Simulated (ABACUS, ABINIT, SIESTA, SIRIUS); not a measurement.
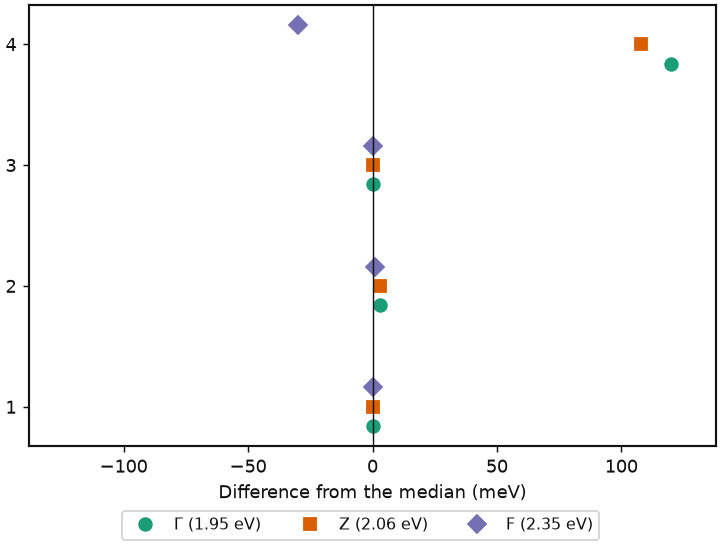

Lowest conduction level at each named k point, counted from the valence-band top at Z, for WS$_{2}$, space group P1 (No. 1), 3 atoms in the cell, atoms moved at random, drawn with an rms of 0.05 Å; a = 6.43 Å, b = 6.43 Å, c = 6.43 Å, α = 28.44°, β = 28.44°, γ = 28.44°. Four programs ran PBEsol (no spin polarisation, no spin-orbit coupling) on the same cell and 10×10×10 k mesh. The plot shows each result less the median of the plane-wave and all-electron runs, which the legend gives. In reduced coordinates of the cell that was run, Z is (0.5, 0.5, 0.5) and F is (0.5, 0.5, 0). The cell is at −4 GPa in ABINIT. The smallest gap over all k points computed is less than these values: 0.93 eV in ABINIT, from the valence top at Z to the conduction bottom at (−0.2, 0, 0.2) in reduced coordinates.

Question: The programs are ABACUS, ABINIT, SIESTA and SIRIUS LAPW. Which number lies farthest out, and which program is it likely to be?

Answer: Number 4, off by +120 meV at Γ; it is SIESTA (local basis). The numbers: 1 ABACUS; 2 SIRIUS LAPW; 3 ABINIT; 4 SIESTA.

The plane-wave and all-electron programs (ABINIT, ABACUS and SIRIUS LAPW) agree within 4 meV at these points; some share their pseudopotentials, which pulls the median their way. SIESTA departs by up to +120 meV (at Γ).

```
    program          kind  valence electrons  Γ (eV)  Z (eV)  F (eV)
     ABACUS   plane waves                 26   1.948   2.055   2.347
SIRIUS LAPW  all-electron                  –   1.951   2.058   2.348
     ABINIT   plane waves                 26   1.948   2.055   2.347
     SIESTA   local basis                 26   2.068   2.163   2.317
```

Settings. PseudoDojo NC SR 0.4.1 PBEsol standard, 1007 eV cutoff, Fermi-Dirac smearing of 0.05 eV (ABACUS). all-electron FP-LAPW, Fermi-Dirac smearing of 0.05 eV (SIRIUS). PseudoDojo NC SR PBEsol v0.4.1 standard, 1007 eV cutoff, Fermi-Dirac smearing of 0.05 eV (ABINIT). PseudoDojo 0.4 standard (PBEsol files), Fermi-Dirac smearing of 0.05 eV (SIESTA).

Spin-orbit coupling is left out, which matters for W. LDA, GGA and most meta-GGA functionals understate gaps. SIESTA: the basis of atomic orbitals isn't converged, which shifts gaps and empty levels.

Wall time with 3 atoms in the input: PBEsol single point in ABINIT, 11 min on 4 MPI ranks. The hosts were shared with other jobs, which can slow a run.
